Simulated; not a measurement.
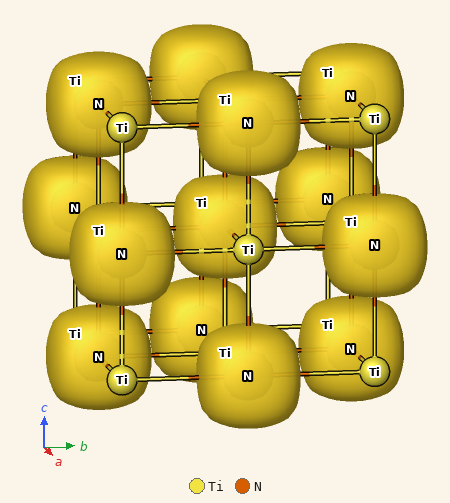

Figure. TiN. Isosurface of the ELF at 0.65 (yellow), seen slightly off an axis. Core shells and regions of very low density are left out. Sticks mark near contacts.

Space group Fm-3m; computed without spin polarisation.

Method: DFT PBE, scalar-relativistic, plane waves, PAW.

Describe the localisation domains.

Answer. At this value the surface marks out four regions wrapped around N (the valence shell of each), counted in one cell of 8 atoms. Regions shared between cells count once.

Values along some short contacts:
Ti–N (2.12 Å): the ELF peaks at about 0.80 in the valence shell of N, 0.7 Å from its nucleus, and is about 0.20 at the midpoint (no shared electron pair shows on this line).

Does the calculation make it a metal, or give it a gap?

Answer. It has no gap at the Fermi level in this calculation; for some compounds with open d or f shells that is a failure of the functional, or of the magnetic order tried, and not a property.

Cost: the PBE cell relaxation behind this (2 atoms in its input) took 3.4 s of wall time on 8 threads of Intel Xeon Platinum 8259CL (Skylake/Cascade Lake), with a peak memory of 0.45 GiB. The host was shared with other jobs. The program was a development build.
